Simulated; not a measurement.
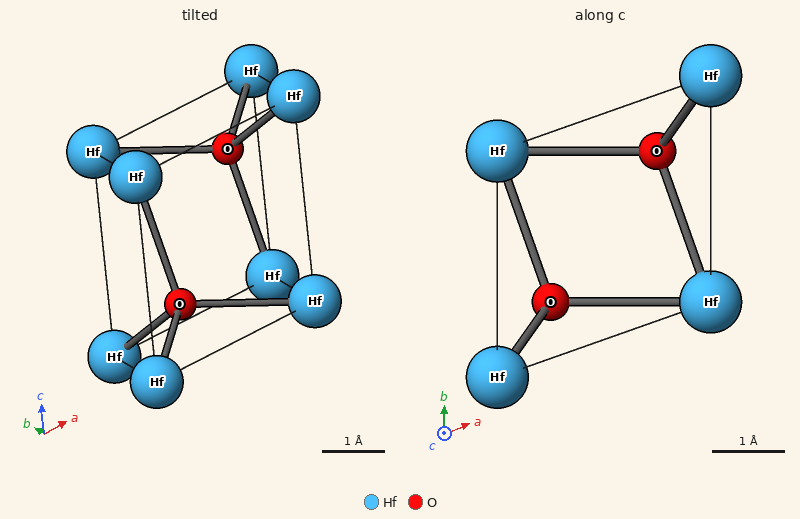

This ball-and-stick model is shown slightly off an axis and along the c axis. The edges of the simulation cell are marked.

The program read this input:
```yaml
crystal:
  lattice:
    - [0.0, 2.5656857616, 2.5656857616]
    - [2.5656857616, 0.0, 2.5656857616]
    - [2.5656857616, 2.5656857616, 0.0]
  atoms:
    - { symbol: Hf, position: [0.0, 0.0, 0.0] }
    - { symbol: O, position: [0.25, 0.25, 0.25] }
    - { symbol: O, position: [0.75, 0.75, 0.75] }
basis:
  ecutwfc: 420
kpoints:
  mp_grid: { grid: [8, 8, 8] }
hamiltonian:
  xc: pbe
scf:
  occupations: { method: fixed }
output:
  eigenvalues: true
phonons:
  method: dfpt
  dielectric: true
  rigid_motions: translations
  eigenvectors: true
```
Run as:
```sh
dft run input.yaml --threads 1 --pin off --max-ram 3072MiB --backend cpu --events-out ev --progress --plain --runs-dir out
```

Computational set-up: DFT PBE, scalar-relativistic, plane waves, PAW, an energy cutoff of 420 eV, an 8×8×8 mesh of k-points, no spin polarisation.

**Is it conducting or gapped at this level?**

An insulator at this level, with a gap of 3.70 eV on the k-mesh (the true edges may lie between mesh points, so the gap can be somewhat smaller).

**What is the mean of the ε∞ tensor's diagonal?**

ε∞ averages 5.3.

Its origin is a structure as deposited in the Crystallography Open Database. Earlier steps of the study may have refined or changed the cell and positions. It was run through an electronic-structure code as a DFT input.

Run time: the PBE phonon run behind this took 27 s of wall time on one thread of Intel Xeon Platinum 8488C (Sapphire Rapids), with a peak memory of 0.68 GiB. The host was shared with other jobs. The program was a development build.
